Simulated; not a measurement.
Input structure:

```cif
data_structure
_symmetry_space_group_name_H-M 'P 1'
_symmetry_Int_Tables_number 1
_cell_length_a 2.7058
_cell_length_b 2.7058
_cell_length_c 4.2819
_cell_angle_alpha 90.000
_cell_angle_beta 90.000
_cell_angle_gamma 120.000
_cell_volume 27.15
loop_
_atom_site_label
_atom_site_type_symbol
_atom_site_fract_x
_atom_site_fract_y
_atom_site_fract_z
_atom_site_occupancy
Ru1 Ru 0.33333 0.66667 0.25000 1
Ru2 Ru 0.66667 0.33333 0.75000 1
```

Summarise the structure in words.

The element is ruthenium. The structure has P6_3/mmc (No. 194) symmetry and a primitive hexagonal lattice. Type of structure: hexagonal close-packed (Mg type). The cell holds two atoms. Ru is coordinated by twelve Ru in an anticuboctahedral arrangement at 2.65 to 2.71 Å. The bonds build a three-dimensional framework.

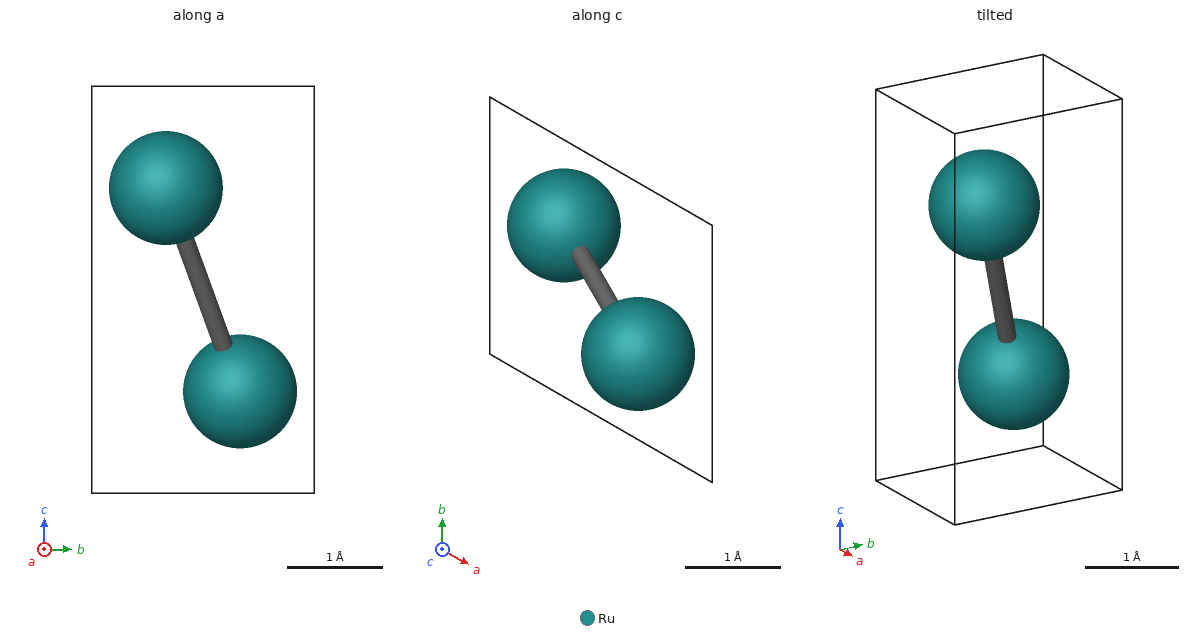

An orthographic ball-and-stick view of the structure, along the a axis, along the c axis and slightly off an axis. The conventional unit cell is drawn as a box.

Its origin is a structure as deposited in the Crystallography Open Database. Earlier steps of the study, as a rule a relaxation of our own, may have changed the cell and positions, so they can lie some per cent off the listed ones. It went into a calculation with the program.

At this level of theory the run's own cell isn't at rest (compressed, at 4 GPa), so its distances can differ from those at equilibrium, the more so the softer the solid.

Time and hardware: the run behind this (2 atoms in its input) took 14 s of wall time on one thread of Arm Neoverse V1, with a peak memory of 0.52 GiB. Launch command: `dft run input.yaml --threads 1 --pin off --max-ram 2048MiB --backend cpu --events-out ev --progress --plain --runs-dir out`. The host was shared, so the time is rough. The program was a development build.
